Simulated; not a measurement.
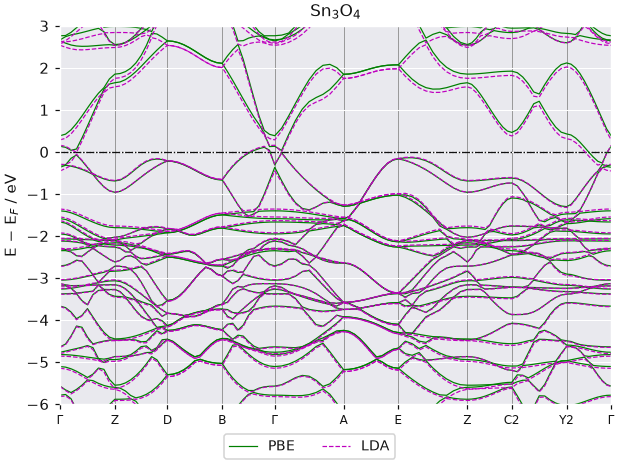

Band structures of Sn₃O₄, space group P2/c (No. 13), 14 atoms in the cell, by two methods on the same cell. Each is counted from its own Fermi level.

**How do the methods compare?**

Both give a metal. The 4 bands that come within 1 eV of the Fermi level differ by 0.05 eV on average and by 0.12 eV at most (between B and Γ).

Settings. PBE: DFT PBE, scalar-relativistic, plane waves, PAW, no spin polarisation, 6×6×6 k mesh, 420 eV cutoff. LDA: DFT LDA, scalar-relativistic, plane waves, PAW, no spin polarisation, 6×6×6 k mesh, 420 eV cutoff, Gaussian smearing of 0.1 eV.

Of two timed runs behind this (inputs of 14 atoms), the shorter needed 3.1 min of wall time and the longer 3.2 min, on 4 threads of Arm Neoverse V1. The hosts were shared, and the program was a development build.
